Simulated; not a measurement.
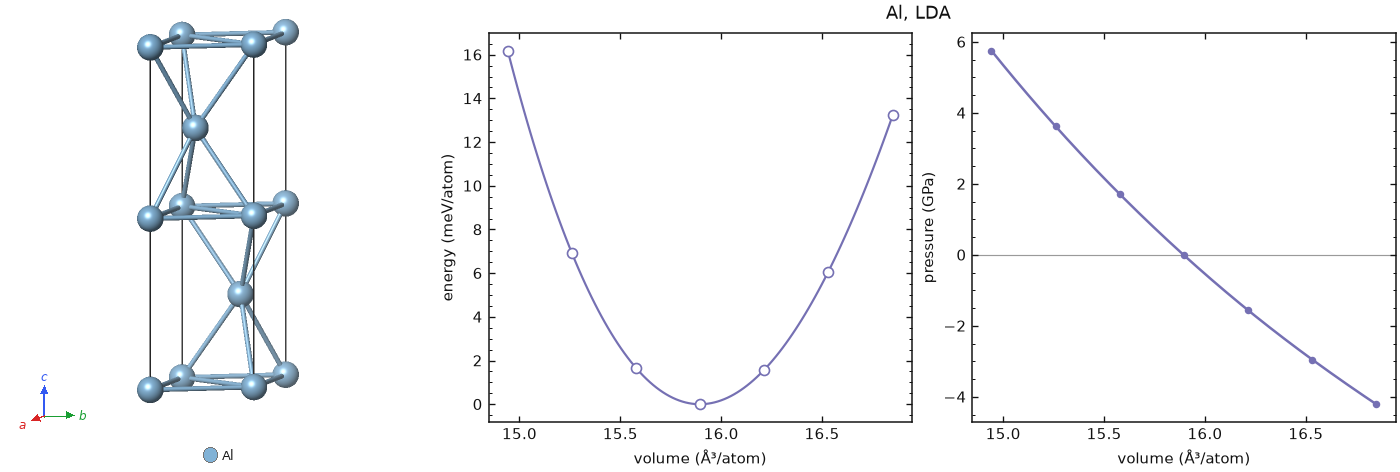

Caption: Energy and pressure against volume for Al, space group P6_3/mmc (No. 194). The conventional cell is drawn beside the plot.

A third-order Birch–Murnaghan fit gives V0 = 15.89 Å³/atom, B0 = 81.6 GPa and B′ = 4.2. The energy is 16.18 meV/atom at volume 14.94 Å³/atom and 13.22 meV/atom at 16.85 Å³/atom; the lowest computed point is at volume 15.90 Å³/atom (0.00 meV/atom), in a single well. The pressure falls from 5.75 GPa at volume 14.94 Å³/atom to −4.21 GPa at 16.85 Å³/atom, and changes sign near 15.89 Å³/atom.

Calculation: plane-wave DFT, no spin polarisation; energies at scaled volumes of the given cell, shape and fractions fixed, counted from the fit's minimum, third-order Birch-Murnaghan fit. Level: LDA.

| setting | value |
| --- | --- |
| k mesh | 11×11×3 |
| occupations | Fermi–Dirac |
| smearing width | 0.05 eV |
| potentials | built-in PAW |
| wave cutoff | 420 eV |
| density cutoff | 1680 eV |

The given structure:
```
Al
1.0
     2.82708    0.00000    0.00000
    -1.41354    2.44832    0.00000
     0.00000    0.00000    9.18599
Al
4
Cartesian
  1.4135 0.8161 6.8895
  0.0000 0.0000 4.5930
  0.0000 1.6322 2.2965
  0.0000 0.0000 0.0000
```

Note: the atomic fractions, and in a volume scan the shape, are frozen while scaling, which makes layered, chain and framework solids too stiff.

Run time: a run of the LDA equation of state behind this (4 atoms in its input) took 11 s (wall time) on 2 threads of Arm Neoverse V1. The host was shared, and the program was a development build.
